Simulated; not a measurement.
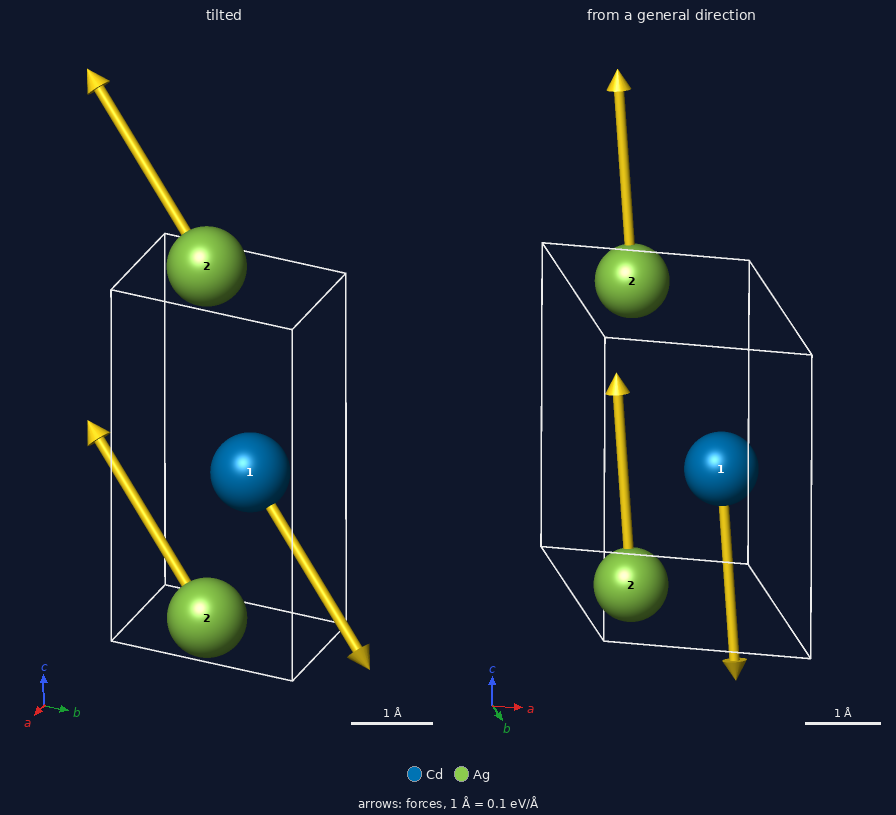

An orthographic spheres-only view of the structure, slightly off an axis and from a general direction. The frame is the cell (the run's own, in a reduced setting); atoms at its boundary are shown with their periodic copies. The arrows are the computed forces on the atoms.

System: CdAg. Theory: DFT PBEsol, scalar-relativistic, plane waves, PAW. Numerical settings: a basis cut at 420 eV, k-points about 0.18 Å⁻¹ apart, Gaussian smearing of 0.1 eV, no spin polarisation.

> Is this an equilibrium geometry?

No. The atoms still feel forces of up to about 0.24 eV/Å, far above a usual threshold of 0.01 to 0.03 eV/Å.

> Where is the maximum force, and how large is it?

Cd1 and Ag2, about 0.24 eV/Å.

Origin of the cell: a structure listed in the Materials Project. The cell was then strained or its atoms displaced on purpose. It went into a calculation with the program.

Run time: the PBEsol single point behind this (2 atoms in its input) took 22 s of wall time on one thread (processor not recorded). The program was a development build.
